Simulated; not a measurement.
**Si16HO32 (cell charge −1, with a compensating background) (cell with a defect): density, localisation and related maps**

Si16HO32 (cell charge −1, with a compensating background) (cell with a defect), 49 atoms, a = 9.84 Å, b = 9.84 Å, c = 10.09 Å, α = 104.86°, β = 104.86°, γ = 117.35°.

The calculation used DFT PBE, scalar-relativistic, plane waves, PAW.

Core electrons are frozen (PAW), and the valence fields are smoothed inside the atomic spheres.

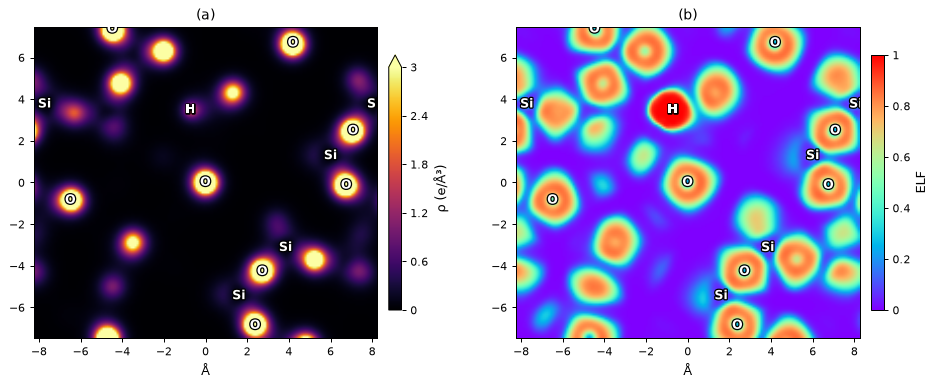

Figure 1. (a) valence pseudo-density; (b) electron localisation function on the (111) plane of the calculation cell.

Question: Describe what can be read from this map.

Answer: Atoms in the plane: Si, O and H.
Atoms just off the plane (Si, 0.4 Å away and O, 0.3 Å away) can leave unmarked features too.
Si–O (1.60 Å): ρ at the midpoint is about 1.3 e/Å³; the ELF peaks at about 0.85 between the atoms; a polar covalent bond.

The density dies away to nearly zero in the voids.
The ELF also peaks beside O, away from the bonds: lone-pair regions.

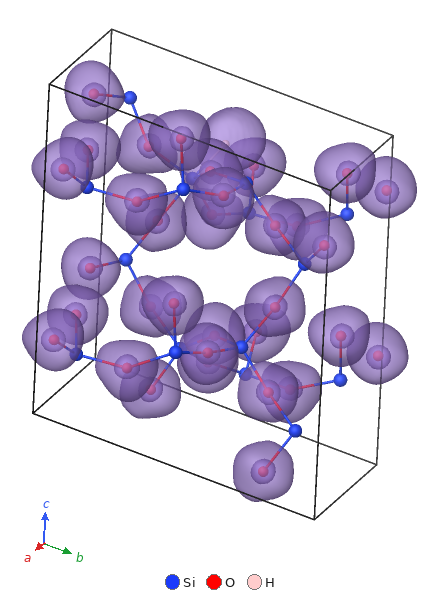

Figure 2. Isosurface of the electron localisation function at 0.7 (purple), seen slightly off an axis. Core shells and regions of very low density are left out. Sticks mark near contacts.

Question: Identify the bonds, lone pairs and shells in this picture.

Answer: The surface consists of one region around a hydrogen nucleus and 32 regions on O in which the atom's valence shell and bonds are merged, counted in one cell of 49 atoms. Any copies at cell faces, edges or corners count once. Along the contacts the grid gives the following. Si–H (1.53 Å): the ELF is about 1 at the midpoint: a covalent bond by its length. Si–O (1.58 Å): the ELF peaks at about 0.85 between the atoms: a short, strongly polar bond.

Question: Metal or insulator at this level of theory?

Answer: It is gapped, with a Kohn–Sham gap of 4.3 eV at the computed k-points (the band edges may lie off the mesh, which would make the gap smaller).

The PBE relaxation behind this (49 atoms in its input) needed 3.9 min of wall time on 4 threads of Intel Xeon 6975P-C (Granite Rapids), with a peak memory of 2.7 GiB. The command was `dft run input.yaml --threads 4 --pin off --max-ram 10240MiB --backend cpu --events-out ev --progress --plain --runs-dir out`. The host was shared, so the time is rough. The program was a development build.
